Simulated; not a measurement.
Here is a crystal structure:

```
In Sb
1.0
     6.12533    0.00000    0.00000
     0.00000    6.12533    0.00000
     0.00000    0.00000    6.12533
In Sb
4 4
Direct
  0.00000 0.00000 0.00000
  0.00000 0.50000 0.50000
  0.50000 0.00000 0.50000
  0.50000 0.50000 0.00000
  0.50000 0.00000 0.00000
  0.50000 0.50000 0.50000
  0.00000 0.00000 0.50000
  0.00000 0.50000 0.00000
```

Give a crystallographic description of this input.

Answer. Chemical formula InSb. Space group: Fm-3m (No. 225). Lattice: face-centred cubic. The structure is of the kind named rock salt (NaCl type). With Z = 4, the cell contains 4 In, 4 Sb. Each In atom has six Sb in an octahedral arrangement at 3.06 Å around it. The neighbours of Sb are six In in an octahedral arrangement at 3.06 Å. The bonds build a three-dimensional framework.

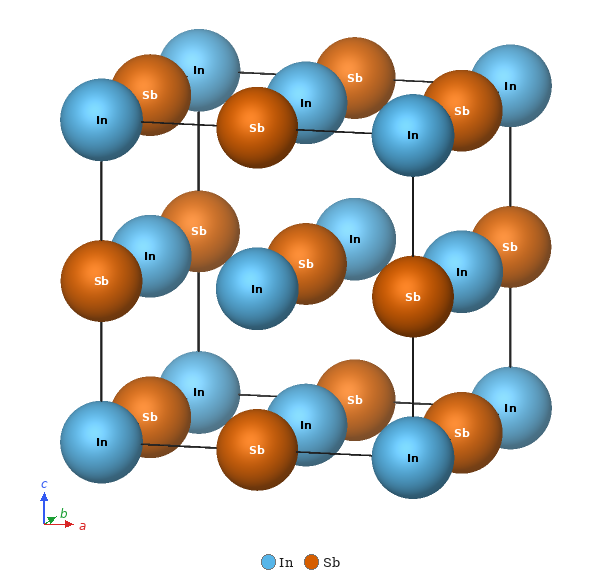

Structure drawing (spheres-only), viewed slightly off an axis. The parallelepiped is the conventional unit cell. Colours: indium blue, antimony orange.

The structure was taken from a structure listed in the Materials Project. The cell was then strained or its atoms displaced on purpose. The program was used for an electronic-structure calculation on it.

Cost: the PBEsol single point behind this (2 atoms in its input) took 9.5 s (wall time) on one thread (processor not recorded). Launch command: `dft run input.yaml --threads 1 --pin off --max-ram 1331MiB --backend cpu --events-out ev --progress --plain --runs-dir out`. The program was a development build.
